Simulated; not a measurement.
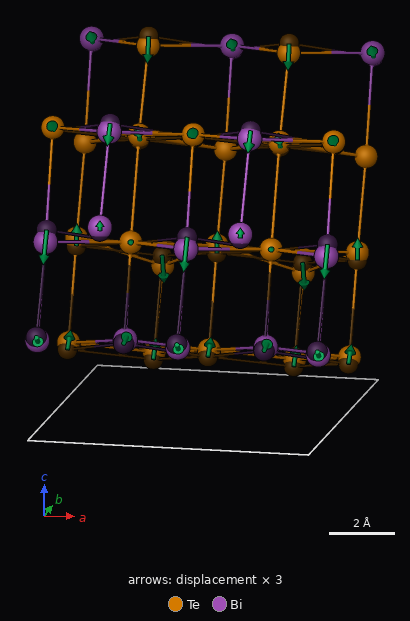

A relaxation of a slab of composition Bi₂Te₃ (cut from the R-3m phase). The starting structure is drawn faded, the final one solid; green arrows show the displacements, 3 times their true length.

A ball-and-stick model of the 2 × 1 repeat of the cell, outlined in the plane, without the vacuum, seen slightly off an axis.

The slab is the (0 1 2) face of Bi2Te3.

The calculation used DFT PBE, scalar-relativistic, plane waves, PAW. (plane-wave cutoff 420 eV; k-point mesh 8 × 4 × 1; occupations gaussian; smearing width 0.1 eV; no spin polarisation; dipole correction; atoms relaxed in a fixed cell; force threshold 0.02 eV/Å; at most 60 steps)

**What did the optimiser do to the structure, and how much energy did it gain?**

The largest move relative to the structure's centre is that of a Bi atom, 0.38 Å at 27° to the normal (−c side). By element the largest moves are Bi 0.38 Å, Te 0.34 Å. The cell doesn't change. Among the contacts that change: Te–Te 3.272 → 2.780 Å, Bi–Te 3.141 → 3.576 Å, Te–Te 3.272 → 2.869 Å, Bi–Te 3.141 → 3.530 Å. Bond angles that change, for instance: Te–Te–Bi 91.6° → 101.7°, Te–Te–Bi 176.8° → 169.3°, Te–Te–Te 180.0° → 173.6°. The energy falls by 0.979 eV per cell of the calculation in 6 accepted moves (7 points after the start). Largest force component: 0.9 eV/Å at the start, 0.017 eV/Å at the end. 1 step only repeated the SCF at the same geometry.

Run time: the PBE relaxation behind this (15 atoms in its input) took 7.1 min on 8 threads of Arm Neoverse V1, with a peak memory of 6.2 GiB. The command was `dft run input.yaml --threads 8 --pin off --max-ram 15360MiB --backend cpu --events-out ev --progress --plain --runs-dir out`. The host was shared, and the program was a development build.
